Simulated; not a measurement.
```
Ti Al
1.0
     3.81555    0.00000    0.00000
     0.00000    3.81555    0.00000
     0.00000    0.00000   18.10799
Ti Al
4 12
Direct
  0.00000 0.00000 0.88573
  0.50000 0.50000 0.64953
  0.00000 0.00000 0.41334
  0.50000 0.50000 0.17715
  0.00000 0.00000 0.17715
  0.50000 0.50000 0.88573
  0.00000 0.00000 0.64953
  0.50000 0.50000 0.41334
  0.50000 0.00000 0.29524
  0.00000 0.50000 0.05905
  0.50000 0.00000 0.76763
  0.00000 0.50000 0.53144
  0.00000 0.50000 0.29524
  0.50000 0.00000 0.05905
  0.00000 0.50000 0.76763
  0.50000 0.00000 0.53144
```

Space group P4mm; a cell that goes back to a database of computed crystals (as listed there, or changed since), not necessarily the ambient phase; not relaxed (largest force 1.3 eV/Å); computed pressure about −2 GPa in this cell; computed without spin polarisation.

Level of theory: DFT PBEsol, scalar-relativistic, plane waves, PAW.

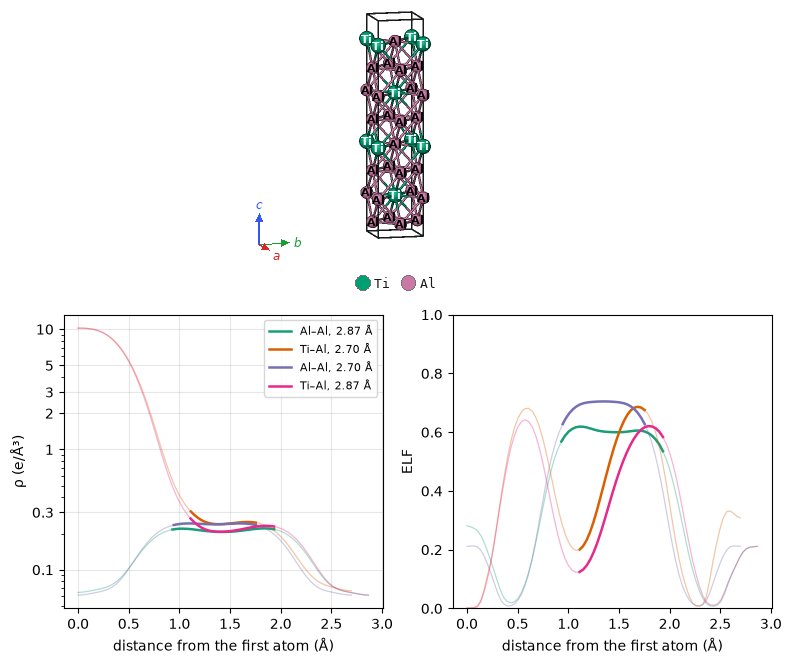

TiAl$_{3}$. Valence pseudo-density and electron localisation function along straight lines between neighbouring atoms. Thin, pale parts lie inside the atomic spheres. The structure is drawn too.

Core electrons are frozen (PAW), and the valence fields are smoothed inside the atomic spheres.

> What can be read from the curves?

Al–Al (2.87 Å): ρ is about 0.21 e/Å³ halfway; the ELF peaks at about 0.60 between the atoms.
Ti–Al (2.70 Å): ρ at the midpoint is about 0.24 e/Å³; the ELF is about 0.40 at the midpoint.
Al–Al (2.70 Å): ρ is about 0.24 e/Å³ halfway; the ELF peaks at about 0.70 between the atoms.
Ti–Al (2.87 Å): the density is about 0.21 e/Å³ at the midpoint; the ELF is about 0.40 at the midpoint.

Time and hardware: the PBEsol single point behind this (16 atoms in its input) needed 22 s (wall time) on 2 threads of AMD EPYC 9R45 (Zen 5), with a peak memory of 0.97 GiB. Command: `dft run input.yaml --threads 2 --pin off --max-ram 5120MiB --backend cpu --events-out ev --progress --plain --runs-dir out`. The host was shared with other jobs. The program was a development build.
